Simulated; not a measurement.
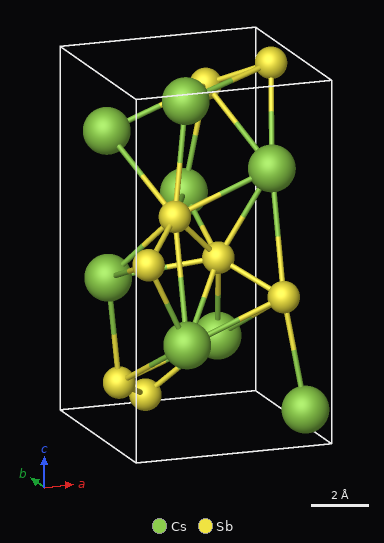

The figure gives a ball-and-stick picture of the atoms, viewed slightly off an axis. The lines enclose the conventional unit cell; boundary atoms appear with their images.

CsSb, space group P2_12_12_1 (No. 19), a = 7.450 Å, b = 7.723 Å, c = 13.441 Å, α = 90.00°, β = 90.00°, γ = 90.00°. The structure was taken from a structure listed in the Materials Project. Earlier steps of the study may have refined or changed the cell and positions. A calculation with the program used it as input.

This one geometry was computed with an electronic-structure code (DFT, plane waves, PAW) at five levels of theory: PBE0, r2SCAN, PBE, HSE06 and PBE with spin-orbit coupling. It was relaxed beforehand with r2SCAN.

**How does the band gap change with the level of theory?**

PBE with spin-orbit coupling: a gap of 0.54 eV, direct; PBE: a gap of 0.58 eV, direct; r2SCAN: a gap of 0.81 eV, direct; HSE06: a gap of 1.11 eV, direct; PBE0: a gap of 1.77 eV, direct.

**Collect the results in a table.**

| level | cutoff (eV) | k-mesh of the run's cell | gap (eV) | pressure (GPa) |
| --- | --- | --- | --- | --- |
| PBE0 | 420 | 2×2×2 | 1.77 | -0.2 |
| r2SCAN | 500 | 4×4×2 | 0.81 | 0.0 |
| PBE | 420 | 4×4×2 | 0.58 | 0.4 |
| HSE06 | 420 | 2×2×2 | 1.11 | -0.1 |
| PBE with spin-orbit coupling | 420 | 4×4×2 | 0.54 | 0.4 |

Gaps are taken on the k-mesh, the band path or extra points of each run.

Time and hardware: 5 timed runs behind this (inputs of 16 atoms) took 25 s to 3.7 min of wall time each (median 37 s), on one NVIDIA H100 GPU, with 2 threads of AMD EPYC 7R13 (Zen 3). Of these: r2SCAN single point, 25 s; PBE band structure, 37 s; PBE0 single point, 3.5 min; HSE06 single point, 3.7 min. This isn't a like-for-like benchmark. The hosts were shared with other jobs. The program was a development build.
